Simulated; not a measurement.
A periodic structure is given below.

```yaml
crystal:
  lattice:
    - [7.26534, 0.00000, 0.00000]
    - [-3.63267, 6.29197, 0.00000]
    - [0.00000, 0.00000, 19.61605]
  atoms:
    - { symbol: In, position: [0.33459, 0.98602, 0.00084] }
    - { symbol: In, position: [0.01398, 0.34856, 0.33418] }
    - { symbol: In, position: [0.00298, 0.69858, 0.47190] }
    - { symbol: In, position: [0.99702, 0.30142, 0.97190] }
    - { symbol: In, position: [0.98602, 0.65144, 0.83418] }
    - { symbol: In, position: [0.34856, 0.33459, 0.16751] }
    - { symbol: In, position: [0.65144, 0.66541, 0.66751] }
    - { symbol: In, position: [0.66541, 0.01398, 0.50084] }
    - { symbol: In, position: [0.30440, 0.00298, 0.63857] }
    - { symbol: In, position: [0.30142, 0.30440, 0.80523] }
    - { symbol: In, position: [0.69560, 0.99702, 0.13857] }
    - { symbol: In, position: [0.69858, 0.69560, 0.30523] }
    - { symbol: Se, position: [0.68336, 0.02910, 0.63538] }
    - { symbol: Se, position: [0.63364, 0.67089, 0.45211] }
    - { symbol: Se, position: [0.93166, 0.27172, 0.82768] }
    - { symbol: Se, position: [0.96275, 0.63364, 0.61878] }
    - { symbol: Se, position: [0.34574, 0.31664, 0.30204] }
    - { symbol: Se, position: [0.06834, 0.72828, 0.32768] }
    - { symbol: Se, position: [0.97090, 0.65426, 0.96871] }
    - { symbol: Se, position: [0.67089, 0.03725, 0.28545] }
    - { symbol: Se, position: [0.31664, 0.97090, 0.13538] }
    - { symbol: Se, position: [0.27172, 0.34006, 0.66101] }
    - { symbol: Se, position: [0.65994, 0.93166, 0.99435] }
    - { symbol: Se, position: [0.34006, 0.06834, 0.49435] }
    - { symbol: Se, position: [0.65426, 0.68336, 0.80204] }
    - { symbol: Se, position: [0.32911, 0.96275, 0.78545] }
    - { symbol: Se, position: [0.72828, 0.65994, 0.16101] }
    - { symbol: Se, position: [0.36636, 0.32911, 0.95211] }
    - { symbol: Se, position: [0.03725, 0.36636, 0.11878] }
    - { symbol: Se, position: [0.02910, 0.34574, 0.46871] }
```

Question: What crystal do these data define?

Answer: The stoichiometry is In$_{2}$Se$_{3}$. The atoms follow space group P6_1 (No. 169); the Bravais lattice is primitive hexagonal. With Z = 6, the cell contains 12 In, 18 Se. The neighbours of Se are three In in a trigonal pyramidal arrangement at 2.57 to 2.91 Å. In takes two kinds of site: 6a with four Se in a distorted tetrahedral arrangement at 2.57 to 2.64 Å; 6a with five Se in a distorted trigonal bipyramidal arrangement at 2.61 to 2.91 Å. The bonds build a three-dimensional framework.

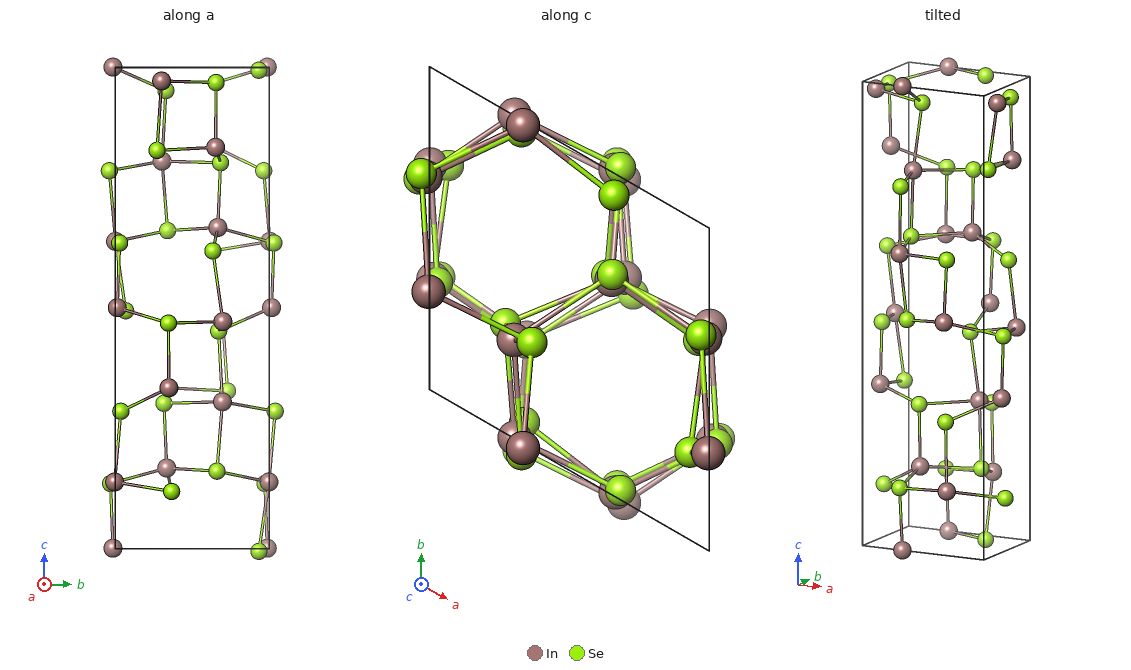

Structure drawing (ball-and-stick), viewed along the a axis, along the c axis and slightly off an axis. The conventional unit cell is drawn as a box. Colours: indium brown, selenium green.

Provenance: a structure listed in the Materials Project. It was relaxed with DFT r2SCAN, scalar-relativistic, plane waves, PAW.

Time and hardware: the r2SCAN cell relaxation behind this (30 atoms in its input) took 24 min (wall time) on 4 threads of Intel Xeon Platinum 8488C (Sapphire Rapids), with a peak memory of 7.9 GiB. Command: `dft run input.yaml --threads 4 --pin off --max-ram 10240MiB --backend cpu --events-out ev --progress --plain --runs-dir out`. The host was shared, and the program was a development build.
